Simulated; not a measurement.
# SnO2: what the fields show

Input file:

```
crystal:
  lattice:
    - [4.82194571, -0.0270505914, -0.0743197902]
    - [-0.0270505914, 4.7411234846, 0.0754461018]
    - [-0.0500664446, 0.0508251983, 3.1864251687]
  atoms:
    - { symbol: Sn, position: [0.4451699183, 0.5354134876, 0.4700936383] }
    - { symbol: Sn, position: [-0.0120715311, -0.045001515, 0.0230839491] }
    - { symbol: O, position: [0.2075011759, 0.7842563922, 0.5528212705] }
    - { symbol: O, position: [0.7553330474, 0.1535437239, 0.5421654625] }
    - { symbol: O, position: [0.2830394886, 0.3546980439, 0.0148043727] }
    - { symbol: O, position: [0.6675923197, 0.710059746, -0.0189297718] }
kpoints:
  mp_grid: { grid: [4, 4, 6] }
hamiltonian:
  xc: pbesol
scf:
  occupations: { method: fermi_dirac, width: 0.05 }
relax:
  f_tol: 0.01
  cell: {}
  max_steps: 120
output:
  write_density: true
  write_potential: true
  elf: true
  volumetric_format: npy
```

Command:

```sh
dft run input.yaml --threads 2 --pin off --max-ram 2211MiB --backend cpu --events-out ev --progress --plain --runs-dir out
```

Below, planes, directions and counts refer to the conventional cell (a = 4.77 Å, b = 4.77 Å, c = 3.21 Å, α = 90.00°, β = 90.00°, γ = 90.00°).

The fields are those of the run's last geometry, not of the input's.

Space group P4₂/mnm (the run itself found P1); a cell that goes back to a database of computed crystals (as listed there, or changed since), not necessarily the ambient phase; started from the database structure prototype, which need not be the ambient phase; changed on purpose from its base cell (shaken).

Level of theory: DFT, PBEsol, plane waves, PAW.

Core electrons are frozen (PAW), and the valence fields are smoothed inside the atomic spheres.

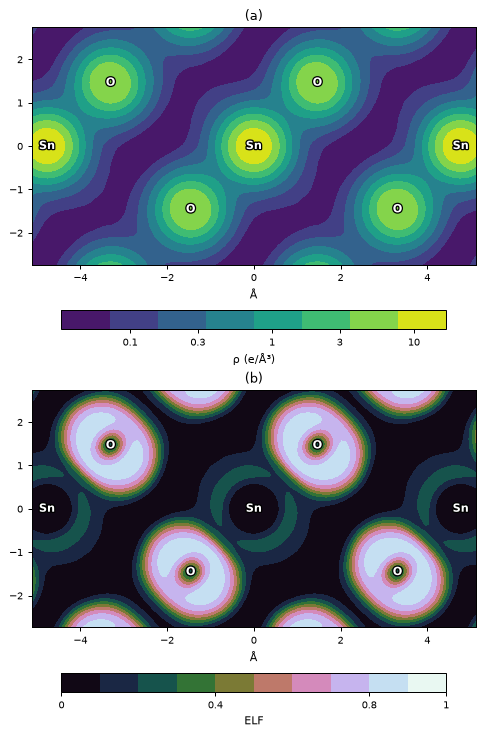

Figure 1. (a) valence charge density (pseudo); (b) electron localisation function on the (001) plane of the conventional cell.

### Read the bonding off the picture.

- The plane passes through Sn and O nuclei.
- Sn–O (2.07 Å): ρ at the midpoint is about 0.65 e/Å³; the ELF peaks at about 0.80 in the valence shell of O, 0.6 Å from its nucleus, and is about 0.25 at the midpoint (no shared electron pair shows on this line).
- Between the atoms the lowest density in this plane is 0.03 e/Å³.
- The ELF also peaks beside O, away from the bonds: lone-pair regions.

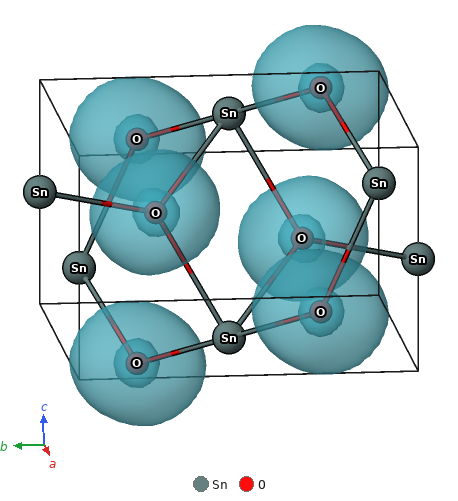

Figure 2. Isosurface of the ELF at 0.65 (cyan), seen at an oblique angle. Core shells and regions of very low density are left out. Sticks mark near contacts.

### What do the ELF domains correspond to?

The surface consists of four regions wrapped around O (the valence shell of each), counted in one cell of 6 atoms. Regions shared between cells count once.

### Metal or insulator at this level of theory?

It is gapped, with a Kohn–Sham gap of 0.92 eV on the k-point mesh (the band edges may lie off the mesh, which would make the gap smaller).

The PBEsol relaxation behind this (6 atoms in its input) took 61 s of wall time on 2 threads of Arm Neoverse V1, with a peak memory of 0.39 GiB. The host was shared with other jobs. The program was a development build.
